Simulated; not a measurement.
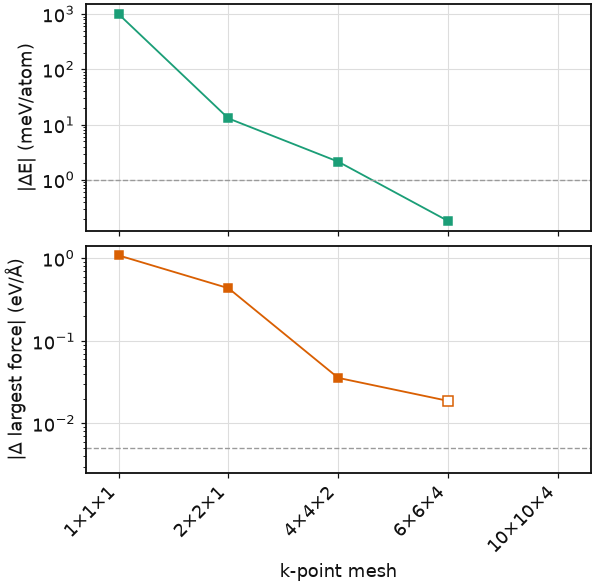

Scan of the k-point mesh.
The run: NbAs2 (P1, 6 atoms in the cell), by the program, DFT PBEsol, scalar-relativistic, plane waves, PAW; cutoff 420 eV, Gaussian smearing of 0.1 eV.
ΔE is the free energy less its value at the densest setting, 10×10×4.
Dashed lines or grey bands mark the tolerance: 1 meV/atom and 0.005 eV/Å.
On logarithmic panels, open markers lie below the reference value and filled ones above.
The atoms sit off their equilibrium sites.

Q: From which setting is the free energy converged to 1 meV/atom?

A: The free energy is within 1 meV/atom of the densest setting's value from 6×6×4 on. It is off by 990 meV/atom at 1×1×1, 13 meV/atom at 2×2×1 and 2.1 meV/atom at 4×4×2 (always above it). The system is metallic at this level, and the Fermi surface makes the k-point sum converge slowly and unevenly.

Q: How does the largest force behave (tolerance 0.005 eV/Å)?

A: The largest force at the last setting but one, 6×6×4, is still more than 0.005 eV/Å from the densest setting's value, so the scan doesn't show it converged. It is off by 1.1 eV/Å at 1×1×1, 0.036 eV/Å at 4×4×2 and 0.019 eV/Å at 6×6×4.

Cost: 5 timed runs behind this (PBEsol single point; inputs of 6 atoms) took 1.4 to 89 s of wall time each (median 8.1 s), on one thread of Intel Xeon Platinum 8375C (Ice Lake). Launch command: `dft run input.yaml --threads 1 --pin off --max-ram 2560MiB --backend cpu --events-out ev --progress --plain --runs-dir out`. The hosts were shared, and the program was a development build.
